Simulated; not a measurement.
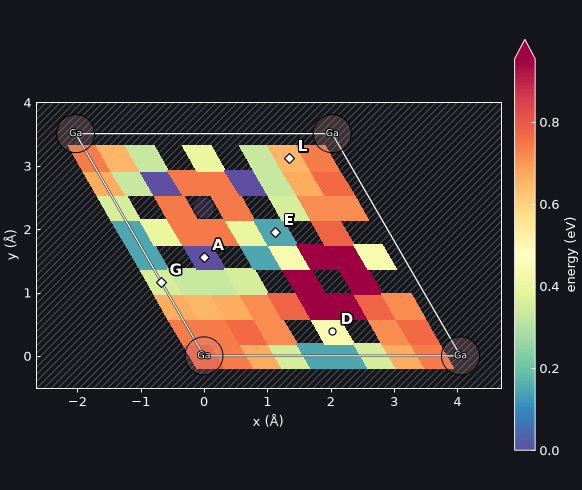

O on a GaAs(001) slab cut from the P6_3mc phase, its upper half relaxed before the scan (8 atoms of substrate and one adsorbate in a 1 × 1 cell). 
- O is moved over the surface cell; relaxed at each place: the height of the adsorbate's atoms; substrate rigid; the origin of the map has the adsorbate above Ga8.
- Places are given modulo a cell vector. The map is drawn in real space over the plane of the surface.
- The scan uses a 9 × 9 grid; 15 points were computed and 52 follow by symmetry. At 14 points there is no value.
- All energies are given in eV relative to the lowest grid point.
- Energies and slopes of some neighbouring points disagree (a jump in structure or state, or too coarse a mesh). At some places the adsorbate sinks to or below the level of the top layer. The magnetic moment jumps between some neighbouring points. With one adsorbate in each 1 × 1 cell, its nearest image is 4.0 Å away, so neighbouring adsorbates interact.
- Theory: DFT PBE, scalar-relativistic, plane waves, PAW. Settings: cutoff 420 eV, k-mesh 9×9×1, gaussian smearing 0.05 eV, spin-polarised.

Drawn: one coloured cell a grid point, labelled circles for the atoms of the top layer and small ones for the second layer, the outline of one cell of the plane, one colour for all values above the top of the scale, hatched blanks where no value was computed, lettered points.

> Is D the lowest point of the computed grid?

No. D lies 0.44 eV above the lowest grid point, which is at (2/9, 4/9) of the cell vectors [nearest 1 Ga at 1.85 Å].

> Rank the lettered points by energy, lowest first.

A (0.00 eV), E (0.15 eV), G (0.36 eV), D (0.44 eV), L (0.65 eV).

PAW datasets: the set soft_1.

Timing: the run behind this (9 atoms in its input) needed 77 min on 4 threads of Arm Neoverse V2. Launch command: `dft run input.yaml --threads 4 --pin off --max-ram 12288MiB --backend cpu --events-out ev --progress --plain --runs-dir out`. The host was shared with other jobs. The program was a development build.
